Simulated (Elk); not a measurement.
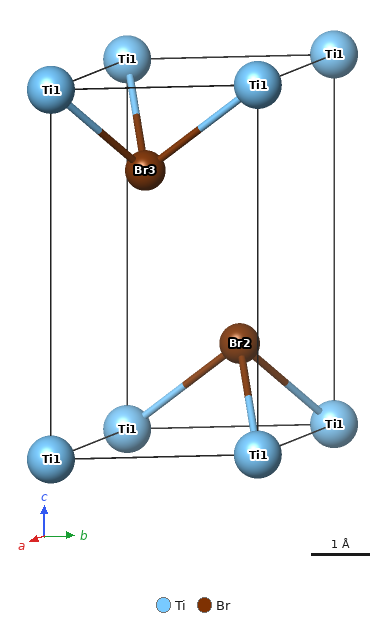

*The structure as given in the input (ball-and-stick view of the cell of the calculation, seen at an oblique angle; atoms are numbered from 1 in the order of the input). An atom can appear more than once, as a periodic image.*

## Density-of-states calculation of TiBr$_{2}$

- system: TiBr$_{2}$ (P-3m1, 3 atoms in the cell)
- method: DFT, LDA (Perdew-Wang), all-electron APW+lo, Dirac cores, scalar-relativistic bands, no spin polarisation (Elk 11.2.3 (patched build))

The structure derives from an entry of the Crystallography Open Database.

### Input (elk.in)
```
tasks
  0
  10

xctype
  3

rgkmax
  7.0

gmaxvr
  12.0

lmaxapw
  8

lmaxo
  6

lmaxi
  3

nrmtscf
  1.5

nempty
  10

epspot
  1e-06

epsengy
  1e-05

maxscl
  120

lradstp
  4

swidth
  0.003

sppath
  './'

avec
  6.85781610627 0.00000000000 0.00000000000
  -3.42890805313 5.93904296245 0.00000000000
  0.00000000000 0.00000000000 12.26810200107

atoms
  2
  'Ti.in'
  1
  0.000000000000 0.000000000000 0.000000000000   0.000 0.000 0.000
  'Br.in'
  2
  0.333333333000 0.666666667000 0.250000000000   0.000 0.000 0.000
  0.666666667000 0.333333333000 0.750000000000   0.000 0.000 0.000

ngridk
  8 8 4

wplot
  150 100 1
  -0.45 0.75
```

Run as:
```bash
OMP_NUM_THREADS=1 elk
```

### Standard output
```
┌─────────────────────────────────┐
│ Elk code version 11.2.3 started │
└─────────────────────────────────┘

┌──────────────────┐
│ Current task : 0 │
└──────────────────┘

┌───────────────────┐
│ Current task : 10 │
└───────────────────┘

Info(writedos):
 Total density of states written to TDOS.OUT

 Partial density of states written to PDOS_Sss_Aaaaa.OUT
 for all species and atoms

 Spin-quantisation axis :    0.000000000       0.000000000       1.000000000

 Eigenvalues of a random matrix symmetrised with the site
 symmetries in the Yₗₘ basis written to ELMIREP.OUT for all
 species and atoms. Degenerate eigenvalues correspond to
 irreducible representations of each site symmetry group

 Interstitial density of states written to IDOS.OUT

 Fermi energy is at zero in plots

 DOS units are states/Hartree/unit cell

┌──────────────────┐
│ Elk code stopped │
└──────────────────┘
```

### INFO.OUT (set-up, first and last loops)
```
┌─────────────────────────┐
│ Elk code version 11.2.3 │
└─────────────────────────┘

All units are atomic (Hartree, Bohr, etc.)

┌─────────────────────────────────────────────────┐
│ Ground-state run starting from atomic densities │
└─────────────────────────────────────────────────┘

Lattice vectors :
   6.857816106       0.000000000       0.000000000
  -3.428908053       5.939042962       0.000000000
   0.000000000       0.000000000       12.26810200

Reciprocal lattice vectors :
  0.9162079020      0.5289728789      -0.000000000
   0.000000000       1.057945758       0.000000000
   0.000000000      -0.000000000      0.5121562656

Unit cell volume      :    499.6658639
Brillouin zone volume :   0.4964321787

Muffin-tin inner radius fraction :   0.1000000000E-01

Nuclei treated as point charges

Species : 1 (Ti)
 parameters loaded from : Ti.in
 name : titanium
 nuclear charge    :   -22.00000000
 electronic charge :    22.00000000
 atomic mass :    87256.20317
 muffin-tin radius :    2.370000000
 number of radial points in muffin-tin :    749
 inner part over the whole radius :   0.9213093388E-02
 number on inner part of muffin-tin    :    529
 approximate nuclear radius :   0.6805665174E-04
 number of mesh points to nuclear radius :    258
 atomic positions (lattice), magnetic fields (Cartesian) :
  1 :   0.00000000  0.00000000  0.00000000    0.00000000  0.00000000  0.00000000

Species : 2 (Br)
 parameters loaded from : Br.in
 name : bromine
 nuclear charge    :   -35.00000000
 electronic charge :    35.00000000
 atomic mass :    145656.0816
 muffin-tin radius :    2.370000000
 number of radial points in muffin-tin :    749
 inner part over the whole radius :   0.9382140873E-02
 number on inner part of muffin-tin    :    533
 approximate nuclear radius :   0.7858070945E-04
 number of mesh points to nuclear radius :    272
 atomic positions (lattice), magnetic fields (Cartesian) :
  1 :   0.33333333 -0.33333333  0.25000000    0.00000000  0.00000000  0.00000000
  2 :  -0.33333333  0.33333333 -0.25000000    0.00000000  0.00000000  0.00000000

Total number of atoms per unit cell :    3
Total muffin-tin volume :    167.2841916
 ratio of muffin-tin to unit cell volume :   0.3347921156

Spin treatment :
 spin-unpolarised

Number of Bravais lattice symmetries :   24
Number of crystal symmetries         :   12
Crystal has inversion symmetry
Real symmetric eigensolver will be used

k-point grid :      8     8     4
k-point offset :    0.000000000       0.000000000       0.000000000
k-point set is reduced with full crystal symmetry group
Total number of k-points :       35

Muffin-tin radius times maximum |G+k| :    7.000000000
 using average radius
Maximum |G+k| for APW functions       :    2.953586498
Maximum (1/2)|G+k|²                   :    4.361836600
Maximum |G| for potential and density :    12.00000000
Constant for pseudocharge density :    7
 order of it for each species :   14  14
 order of it for pair densities of each species (exact exchange by exxq0 0: 14) :   10  10
Radial integration step length :    4

G-vector grid sizes :     27    27    48
Number of G-vectors :    14549

Maximum angular momentum used for
 APW functions            :    8
 outer part of muffin-tin :    6
 inner part of muffin-tin :    3

Total nuclear charge    :   -92.00000000
Total core charge       :    46.00000000
Total valence charge    :    46.00000000
Total excess charge     :    0.000000000
Total electronic charge :    92.00000000

Effective Wigner radius, rₛ :    1.090438260

Number of empty states         :     30
Total number of valence states :     54
Total number of core states    :     46

Third-order local-orbitals added for an l without core states : T
Total number of local-orbitals :     58

Exchange-correlation functional :      3     0     0
 Perdew-Wang/Ceperley-Alder, Phys. Rev. B 45, 13244 (1992)
 gradient requirement :    0
 local density approximation (LDA)

Smearing type :    3
 Fermi-Dirac
Smearing width :   0.3000000000E-02
Effective electronic temperature (K) :    947.3250744

Mixing type :    3
 Broyden mixing, J. Phys. A: Math. Gen. 17, L317 (1984)

Kohn-Sham potential initialised from atomic data

┌──────────────────────────────┐
│ Self-consistent loop started │
└──────────────────────────────┘

┌─────────────────┐
│ Loop number : 1 │
└─────────────────┘

Energies :
 Fermi                       :     0.75457733916570E-01
 sum of occupied eigenvalues :     -3533.6775381354
 electron kinetic            :      6194.3607388478
 core electron kinetic       :      5651.7731291123
 Coulomb                     :     -12035.572974612
 Coulomb potential           :     -9430.3732166816
 nuclear-nuclear             :     -718.17146964866
 electron-nuclear            :     -13218.728520544
 Hartree                     :      1901.3270155806
 Madelung                    :     -7320.3863662717
 xc potential                :     -297.66506030154
 exchange                    :     -210.07875946464
 correlation                 :     -8.1614219646634
 electron entropic           :    -0.26378063529073E-02
 total energy                :     -6059.4550550004

Charges :
 core                        :    46.00000000
 valence                     :    46.00000000
 interstitial                :    4.869274039
 muffin-tins (core leakage)
  species : 1 (Ti)
   atom 1                    :    20.37487138     ( -0.7546889744E-06)
  species : 2 (Br)
   atom 1                    :    33.37792729     (  0.2863931169E-04)
   atom 2                    :    33.37792729     (  0.2863931169E-04)
 total in muffin-tins        :    87.13072596
 total calculated charge     :    91.99939116
 total charge                :    92.00000000
 error                       :   0.6088365245E-03

┌─────────────────┐
│ Loop number : 2 │
└─────────────────┘

Energies :
 Fermi                       :     0.77152142244869E-01
 sum of occupied eigenvalues :     -3533.5963858449
 electron kinetic            :      6194.2293727239
 core electron kinetic       :      5651.7036907976
 Coulomb                     :     -12035.594852741
 Coulomb potential           :     -9430.4117013119
 nuclear-nuclear             :     -718.17146964866
 electron-nuclear            :     -13218.732855169
 Hartree                     :      1901.3094720770
 Madelung                    :     -7320.3890020849
 xc potential                :     -297.41405725690
 exchange                    :     -210.07826029423
 correlation                 :     -8.1613627260891
 electron entropic           :    -0.26360733841139E-02
 total energy                :     -6059.6077391106

Charges :
 core                        :    46.00000000
 valence                     :    46.00000000
 interstitial                :    4.870119032
 muffin-tins (core leakage)
  species : 1 (Ti)
   atom 1                    :    20.36631988     ( -0.7546890792E-06)
  species : 2 (Br)
   atom 1                    :    33.38178054     (  0.2862753545E-04)
   atom 2                    :    33.38178054     (  0.2862753545E-04)
 total in muffin-tins        :    87.12988097
 total calculated charge     :    91.99939209
 total charge                :    92.00000000
 error                       :   0.6079084573E-03

RMS change in Kohn-Sham potential (target) :   0.8725662638E-01 (  0.1000000000E-05)
Absolute change in total energy (target)   :   0.1526841102     (  0.1000000000E-04)

[... loops left out ...]

┌──────────────────┐
│ Loop number : 16 │
└──────────────────┘

Energies :
 Fermi                       :     0.19590643060747
 sum of occupied eigenvalues :     -3524.3766048680
 electron kinetic            :      6196.1516601574
 core electron kinetic       :      5652.1518466800
 Coulomb                     :     -12036.731421569
 Coulomb potential           :     -9431.4189656979
 nuclear-nuclear             :     -718.17146964866
 electron-nuclear            :     -13219.960405224
 Hartree                     :      1901.4004533043
 Madelung                    :     -7321.0219387199
 xc potential                :     -289.10929932749
 exchange                    :     -210.11107127824
 correlation                 :     -8.1610878742483
 electron entropic           :    -0.26533883420886E-02
 total energy                :     -6058.8545739523

Charges :
 core                        :    46.00000000
 valence                     :    46.00000000
 interstitial                :    4.899334297
 muffin-tins (core leakage)
  species : 1 (Ti)
   atom 1                    :    20.22678028     ( -0.7547033345E-06)
  species : 2 (Br)
   atom 1                    :    33.43694271     (  0.2804247672E-04)
   atom 2                    :    33.43694271     (  0.2804247672E-04)
 total in muffin-tins        :    87.10066570
 total calculated charge     :    91.99943165
 total charge                :    92.00000000
 error                       :   0.5683519680E-03

RMS change in Kohn-Sham potential (target) :   0.1763846797E-07 (  0.1000000000E-05)
Absolute change in total energy (target)   :   0.1510942639E-05 (  0.1000000000E-04)

Convergence targets achieved

┌──────────────────┐
│ Loop number : 17 │
└──────────────────┘

Energies :
 Fermi                       :     0.19590642256487
 sum of occupied eigenvalues :     -3524.3766057643
 electron kinetic            :      6196.1516589696
 core electron kinetic       :      5652.1518460839
 Coulomb                     :     -12036.731421144
 Coulomb potential           :     -9431.4189653163
 nuclear-nuclear             :     -718.17146964866
 electron-nuclear            :     -13219.960404777
 Hartree                     :      1901.4004532823
 Madelung                    :     -7321.0219384857
 xc potential                :     -289.10929941762
 exchange                    :     -210.11107126994
 correlation                 :     -8.1610878744945
 electron entropic           :    -0.26533883521007E-02
 total energy                :     -6058.8545747070

Charges :
 core                        :    46.00000000
 valence                     :    46.00000000
 interstitial                :    4.899334276
 muffin-tins (core leakage)
  species : 1 (Ti)
   atom 1                    :    20.22678027     ( -0.7547031942E-06)
  species : 2 (Br)
   atom 1                    :    33.43694272     (  0.2804247587E-04)
   atom 2                    :    33.43694272     (  0.2804247587E-04)
 total in muffin-tins        :    87.10066572
 total calculated charge     :    91.99943165
 total charge                :    92.00000000
 error                       :   0.5683519604E-03

┌──────────────────────────────┐
│ Self-consistent loop stopped │
└──────────────────────────────┘

Wrote STATE.OUT
```

### File LINENGY.OUT
```
Species : 1 (Ti), atom : 1
 APW functions :
  l = 0, energy derivative = 0 :   0.1500000000
  l = 1, energy derivative = 0 :   0.1500000000
  l = 2, energy derivative = 0 :   0.1500000000
  l = 3, energy derivative = 0 :   0.1500000000
  l = 4, energy derivative = 0 :   0.1500000000
  l = 5, energy derivative = 0 :   0.1500000000
  l = 6, energy derivative = 0 :   0.1500000000
  l = 7, energy derivative = 0 :   0.1500000000
  l = 8, energy derivative = 0 :   0.1500000000
 local-orbital functions :
  l.o. = 1, l = 0, energy derivative = 0 :   0.1500000000
  l.o. = 1, l = 0, energy derivative = 1 :   0.1500000000
  l.o. = 2, l = 1, energy derivative = 0 :   0.1500000000
  l.o. = 2, l = 1, energy derivative = 1 :   0.1500000000
  l.o. = 3, l = 2, energy derivative = 0 :   0.1500000000
  l.o. = 3, l = 2, energy derivative = 1 :   0.1500000000
  l.o. = 4, l = 0, energy derivative = 0 :   0.1500000000
  l.o. = 4, l = 0, energy derivative = 0 :   -1.907832962
  l.o. = 5, l = 1, energy derivative = 0 :   0.1500000000
  l.o. = 5, l = 1, energy derivative = 0 :   -1.043808048
  l.o. = 6, l = 2, energy derivative = 0 :   0.1500000000
  l.o. = 6, l = 2, energy derivative = 1 :   0.1500000000
  l.o. = 6, l = 2, energy derivative = 2 :   0.1500000000

Species : 2 (Br), atom : 1
 APW functions :
  l = 0, energy derivative = 0 :   0.1500000000
  l = 1, energy derivative = 0 :   0.1500000000
  l = 2, energy derivative = 0 :   0.1500000000
  l = 3, energy derivative = 0 :   0.1500000000
  l = 4, energy derivative = 0 :   0.1500000000
  l = 5, energy derivative = 0 :   0.1500000000
  l = 6, energy derivative = 0 :   0.1500000000
  l = 7, energy derivative = 0 :   0.1500000000
  l = 8, energy derivative = 0 :   0.1500000000
 local-orbital functions :
  l.o. = 1, l = 0, energy derivative = 0 :   0.1500000000
  l.o. = 1, l = 0, energy derivative = 1 :   0.1500000000
  l.o. = 2, l = 1, energy derivative = 0 :   0.1500000000
  l.o. = 2, l = 1, energy derivative = 1 :   0.1500000000
  l.o. = 3, l = 2, energy derivative = 0 :   0.1500000000
  l.o. = 3, l = 2, energy derivative = 1 :   0.1500000000
  l.o. = 4, l = 2, energy derivative = 0 :   0.1500000000
  l.o. = 4, l = 2, energy derivative = 0 :   -2.113469807
  l.o. = 5, l = 0, energy derivative = 0 :   0.1500000000
  l.o. = 5, l = 0, energy derivative = 0 :  -0.3195217742
  l.o. = 6, l = 2, energy derivative = 0 :   0.1500000000
  l.o. = 6, l = 2, energy derivative = 1 :   0.1500000000
  l.o. = 6, l = 2, energy derivative = 2 :   0.1500000000

Species : 2 (Br), atom : 2
 APW functions :
  l = 0, energy derivative = 0 :   0.1500000000
  l = 1, energy derivative = 0 :   0.1500000000
  l = 2, energy derivative = 0 :   0.1500000000
  l = 3, energy derivative = 0 :   0.1500000000
  l = 4, energy derivative = 0 :   0.1500000000
  l = 5, energy derivative = 0 :   0.1500000000
  l = 6, energy derivative = 0 :   0.1500000000
  l = 7, energy derivative = 0 :   0.1500000000
  l = 8, energy derivative = 0 :   0.1500000000
 local-orbital functions :
  l.o. = 1, l = 0, energy derivative = 0 :   0.1500000000
  l.o. = 1, l = 0, energy derivative = 1 :   0.1500000000
  l.o. = 2, l = 1, energy derivative = 0 :   0.1500000000
  l.o. = 2, l = 1, energy derivative = 1 :   0.1500000000
  l.o. = 3, l = 2, energy derivative = 0 :   0.1500000000
  l.o. = 3, l = 2, energy derivative = 1 :   0.1500000000
  l.o. = 4, l = 2, energy derivative = 0 :   0.1500000000
  l.o. = 4, l = 2, energy derivative = 0 :   -2.113469807
  l.o. = 5, l = 0, energy derivative = 0 :   0.1500000000
  l.o. = 5, l = 0, energy derivative = 0 :  -0.3195217742
  l.o. = 6, l = 2, energy derivative = 0 :   0.1500000000
  l.o. = 6, l = 2, energy derivative = 1 :   0.1500000000
  l.o. = 6, l = 2, energy derivative = 2 :   0.1500000000
```

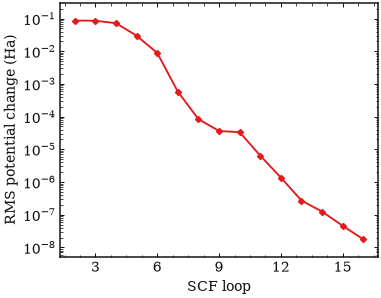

*Convergence of the self-consistent field: RMS potential change against the SCF loop.*

The residual falls at every step.

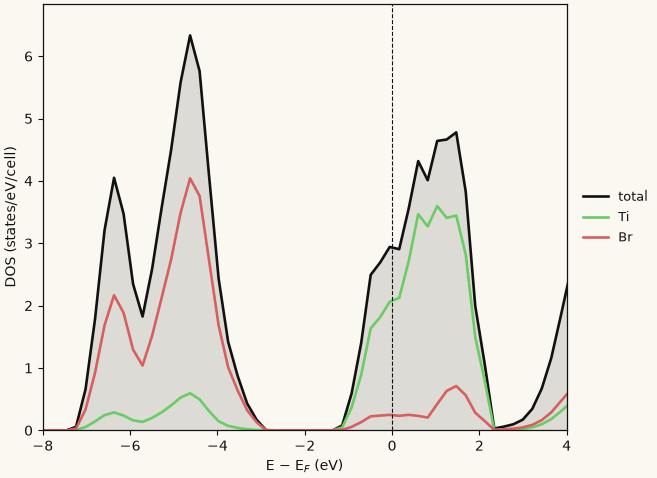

*Density of states (resolved by atom and angular momentum inside the muffin-tin spheres), with energies from the Fermi level.*

### Key numbers

```json
{"quantity": "outcome", "value": "converged"}
{"quantity": "space group (tolerance 0.01 Å)", "value": "P-3m1 (164)"}
{"quantity": "total energy", "value": "−6058.854575 hartree"}
{"quantity": "Fermi energy", "value": "0.195906 hartree"}
{"quantity": "hardware", "value": "1 thread of Intel Xeon (Granite Rapids), 32 GiB of memory available, shared host"}
{"quantity": "wall time", "value": "24 s"}
{"quantity": "peak memory", "value": "0.07 GiB"}
```
